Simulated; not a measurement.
System: SiRh, space group P2_13 (No. 198).

Structure:
```cif
data_structure
_symmetry_space_group_name_H-M 'P 1'
_symmetry_Int_Tables_number 1
_cell_length_a 4.6861
_cell_length_b 4.6861
_cell_length_c 4.6861
_cell_angle_alpha 90.000
_cell_angle_beta 90.000
_cell_angle_gamma 90.000
_cell_volume 102.90
loop_
_atom_site_label
_atom_site_type_symbol
_atom_site_fract_x
_atom_site_fract_y
_atom_site_fract_z
_atom_site_occupancy
Si1 Si 0.15810 0.34190 0.65810 1
Si2 Si 0.34190 0.65810 0.15810 1
Si3 Si 0.65810 0.15810 0.34190 1
Si4 Si 0.84190 0.84190 0.84190 1
Rh1 Rh 0.84671 0.65329 0.34671 1
Rh2 Rh 0.65329 0.34671 0.84671 1
Rh3 Rh 0.34671 0.84671 0.65329 1
Rh4 Rh 0.15329 0.15329 0.15329 1
```

Computed with an electronic-structure code: volume and cell lengths of one structure relaxed by several density functionals; plane waves with PAW datasets, Γ-centred k mesh. All runs: no spin polarisation.

```tsv
setting	value
occupations	Gaussian
smearing width	0.1 eV
```

The space group named is that of the starting cell.

What does the calculation give for the volume by functional? The cases: PBEsol; PBE; PBE+D3(BJ).

PBE+D3(BJ) gives 12.716 Å³/atom, PBEsol 12.751 Å³/atom and PBE 13.128 Å³/atom.

| functional | volume (Å³/atom) |
| --- | --- |
| PBEsol | 12.751 |
| PBE | 13.128 |
| PBE+D3(BJ) | 12.716 |

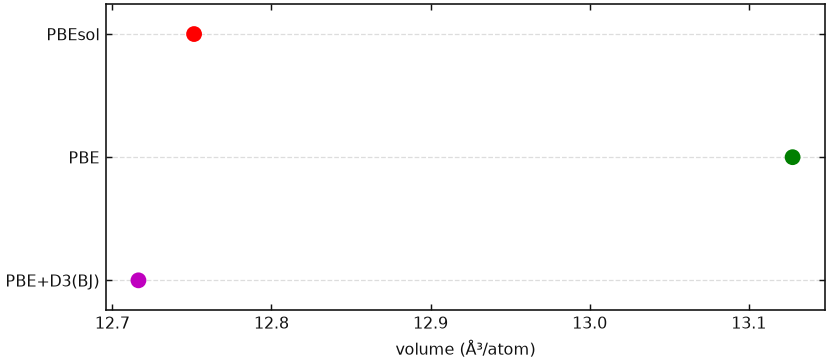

Wall time of the runs with 8 atoms in the input, where recorded: PBE+D3(BJ) cell relaxation, 50 s; PBEsol cell relaxation, 59 s; PBE cell relaxation, 66 s. They ran on 2 threads of Arm Neoverse V2. The times give a sense of scale, and aren't a controlled comparison. The hosts were shared with other jobs. The program was a development build.
